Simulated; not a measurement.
ZnIn15P16: several calculations on one system

Part 1: Relaxation

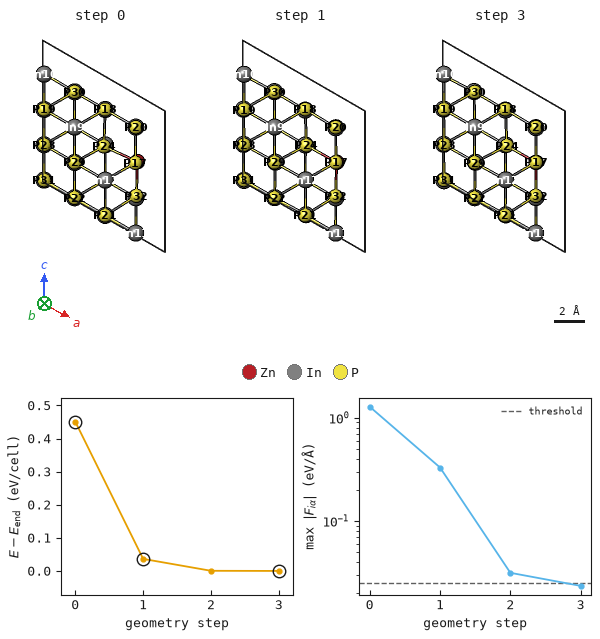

Frames of a relaxation of a defect cell of composition ZnIn15P16, marked on the history of the run. Style: ball-and-stick. Shown: the cell of the calculation (origin shifted), along the b axis.

Case: Zn on a In site (a), charge +0, atoms relaxed at the host's cell.

Method: DFT PBE, scalar-relativistic, plane waves, PAW. Settings: plane-wave cutoff 420 eV; k-point mesh 2 × 2 × 2; occupations gaussian; smearing width 0.02 eV; mesh shifted by (0.5, 0.5, 0.5); collinear spin; atoms relaxed in a fixed cell; force threshold 0.025 eV/Å; at most 45 steps.

**Describe the path.**

Over 3 geometry steps the energy falls by 0.451 eV per cell of the calculation. The largest force component goes from 1.3 to 0.024 eV/Å. A P atom moves most: 0.22 Å roughly along [2 1 1]. Largest moves by element: P 0.22 Å, Zn 0.11 Å, In 0.05 Å. The lattice vectors keep their values. Near-neighbour distances that change, for instance: P–Zn 2.664 → 2.449 Å, P–Zn 2.587 → 2.445 Å, In–P 2.443 → 2.582 Å, In–P 2.720 → 2.581 Å. Among the angles between lasting bonds that change: Zn–P–In 104.6° → 112.0°, In–P–In 112.8° → 106.8°, Zn–P–In 106.3° → 111.9°. From step 0 to 1: a P atom moves most (0.19 Å), energy −0.415 eV per cell of the calculation. From step 1 to 3: a P atom moves most (0.05 Å), energy −36.4 meV per cell of the calculation.

| step | E − E(0), meV/atom | largest force component, eV/Å |
| --- | --- | --- |
| 0 | 0.00 | 1.2801 |
| 1 | -12.95 | 0.3296 |
| 2 | -14.08 | 0.0315 |
| 3 | -14.09 | 0.0235 |

Part 2: Relaxation

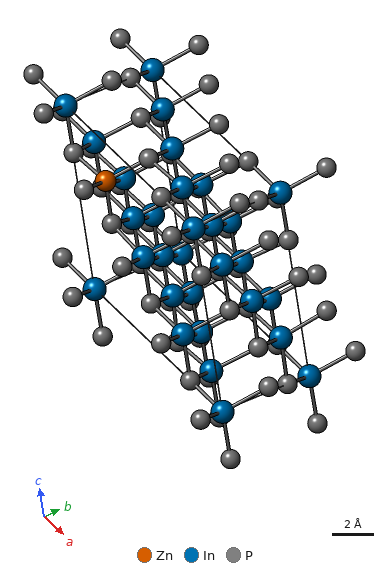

Starting structure of a defect cell of composition ZnIn15P16 (cell charge −1). The picture is a ball-and-stick view of the cell of the calculation, seen slightly off an axis.

Case: Zn on a In site (a), charge -1, atoms relaxed at the host's cell.

Theory: DFT PBE, scalar-relativistic, plane waves, PAW.

Input
```yaml
crystal:
  lattice:
    - [-5.9597880371, -5.9597880371, 5.9597880371]
    - [5.9597880371, -5.9597880371, -5.9597880371]
    - [5.9597880371, 5.9597880371, 5.9597880371]
  atoms:
    - { symbol: Zn, position: [0.2557430396, 0.0055637099, 0.7551407463] }
    - { symbol: In, position: [0.0016727145, 0.0007481316, -0.0035052967] }
    - { symbol: In, position: [0.4963376133, 0.7519413423, 0.7504211962] }
    - { symbol: In, position: [0.2502499435, 0.7520521154, -0.0035649878] }
    - { symbol: In, position: [0.004266913, 0.7547672482, 0.2558335687] }
    - { symbol: In, position: [0.7502539433, 0.0007624781, 0.2504256574] }
    - { symbol: In, position: [0.4962734013, 0.0007076279, 0.5015731593] }
    - { symbol: In, position: [0.001618725, 0.2468776595, 0.7504306014] }
    - { symbol: In, position: [0.7501920153, 0.5007450371, 0.7503543116] }
    - { symbol: In, position: [0.4993019924, 0.4956059435, -0.0005482339] }
    - { symbol: In, position: [0.2502137357, 0.5007524436, 0.2503601288] }
    - { symbol: In, position: [0.0042347936, 0.5061850613, 0.5043662262] }
    - { symbol: In, position: [0.7557581992, 0.75460463, 0.5042522407] }
    - { symbol: In, position: [0.7451865439, 0.249758378, -0.0005839986] }
    - { symbol: In, position: [0.4991967827, 0.2497097124, 0.2452231594] }
    - { symbol: In, position: [0.2502285243, 0.2467410174, 0.5016162694] }
    - { symbol: P, position: [0.2488307896, 0.7643107464, 0.7489323639] }
    - { symbol: P, position: [0.0008285093, 0.7512939844, 1.0016291556] }
    - { symbol: P, position: [0.499368769, 0.5010371216, 0.7503716267] }
    - { symbol: P, position: [0.2502641146, 0.5011763376, 0.9996433032] }
    - { symbol: P, position: [-0.0011038425, 0.5000932928, 0.249738652] }
    - { symbol: P, position: [0.7495616582, 0.7494074319, 0.2496779746] }
    - { symbol: P, position: [0.5014704349, 0.7513633433, 0.5010564389] }
    - { symbol: P, position: [0.0102140872, -0.0032898116, 0.7452476291] }
    - { symbol: P, position: [0.7505481532, 0.2498952823, 0.7503567382] }
    - { symbol: P, position: [0.4874786489, 0.2383612581, 0.9874542392] }
    - { symbol: P, position: [0.2502320398, 0.2499888222, 0.2508261242] }
    - { symbol: P, position: [0.0008603513, 0.2519539255, 0.501015663] }
    - { symbol: P, position: [0.7495304063, 0.4999801462, 0.4990288498] }
    - { symbol: P, position: [0.7506516506, 0.0007122723, 0.9996029824] }
    - { symbol: P, position: [0.499415266, 0.0007150484, 0.2507864294] }
    - { symbol: P, position: [0.2514400863, 0.0056235551, 0.5189395662] }
  host:
    lattice:
      - [0.0, 2.9798940186, 2.9798940186]
      - [2.9798940186, 0.0, 2.9798940186]
      - [2.9798940186, 2.9798940186, 0.0]
    atoms:
      - { symbol: In, position: [0.0, 0.0, 0.0] }
      - { symbol: P, position: [0.75, 0.75, 0.75] }
total_charge: -1
basis:
  ecutwfc: 420
  xc_grid: 2
kpoints:
  mp_grid: { grid: [2, 2, 2], shift: [0.5, 0.5, 0.5] }
hamiltonian:
  xc: pbe
scf:
  occupations: { method: gaussian, width: 0.02 }
output:
  forces: true
  stress: false
  eigenvalues: true
  charged_corrections:
    defect_position: [0.25, 0.0, 0.75]
    epsilon: [[15.0787, 0.0, 0.0], [0.0, 15.0787, 0.0], [0.0, 0.0, 15.0787]]
  write_density: true
  write_potential: true
  elf: true
  volumetric_format: npy
relax:
  adjacent_minimum: "off"
  f_tol: 0.025
  max_steps: 45
```

Command:
```bash
dft run input.yaml --threads 4 --pin off --max-ram 8192MiB --backend cpu --events-out ev --progress --plain --runs-dir out
```

Question: Where does the relaxation end?

Answer: The largest moves, 0.050 Å, are those of Zn1 and P32. Zn1 goes roughly along [−1 −1 −1]. Largest moves by element: Zn 0.050 Å, P 0.050 Å, In 0.016 Å. The lattice vectors keep their values. Among the contacts that change: In5–P32 2.623 → 2.577 Å, Zn1–P26 2.398 → 2.436 Å, In13–P24 2.541 → 2.577 Å, Zn1–P24 2.472 → 2.437 Å. Bond angles that change, for instance: P24–Zn1–P32 107.2° → 109.4°. After 2 accepted moves (3 points after the start) the energy has fallen by 34.9 meV per cell of the calculation. Largest force component: 0.42 eV/Å at the start, 0.0038 eV/Å at the end. 1 step only repeated the SCF at the same geometry.

Limits of the set-up: the cell is charged, on a uniform background, and energies carry no finite-size correction.

Part 3: Defect

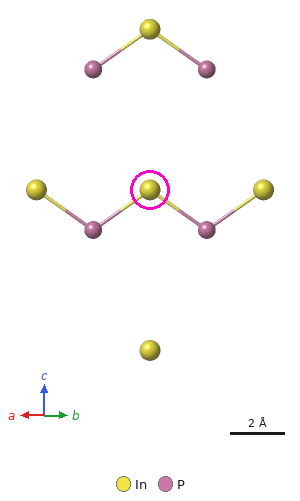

Perfect InP. A ball-and-stick model of the atoms within 6.0 Å of one point, in a slice 4.2 Å thick across the line of sight, seen along [110].

All numbers below come from DFT PBE, scalar-relativistic, plane waves, PAW. (plane-wave cutoff 420 eV; k-point mesh 2 × 2 × 2; occupations gaussian; smearing width 0.02 eV; mesh shifted by (0.5, 0.5, 0.5); collinear spin) The cell is small and the k-mesh coarse, so the numbers are rough. The axes drawn are those of the host's conventional cell.

An indium atom is replaced by zinc at the ringed place, in charge state 0. The supercell has 32 sites, and the atoms are relaxed at the host's cell.

How do the neighbours respond?

Answer. In the host the In atom has 4 P at 2.58 Å; the Zn atom ends with 4 P at 2.42 to 2.45 Å. Of the host's atoms, a phosphorus atom moves furthest from its site, by 0.15 Å.

The relaxed defect, seen from the same direction:

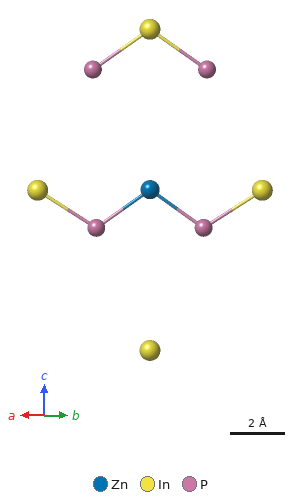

Wall times with 32 atoms in the input, where recorded: PBE single point, 21 s; PBE relaxation (2 runs), 2.2 to 5.6 min each. They ran on 4 threads of Intel Xeon at 2.1 GHz (Emerald Rapids). The times give a sense of scale, and aren't a controlled comparison. The machines were shared, and the program was a development build.
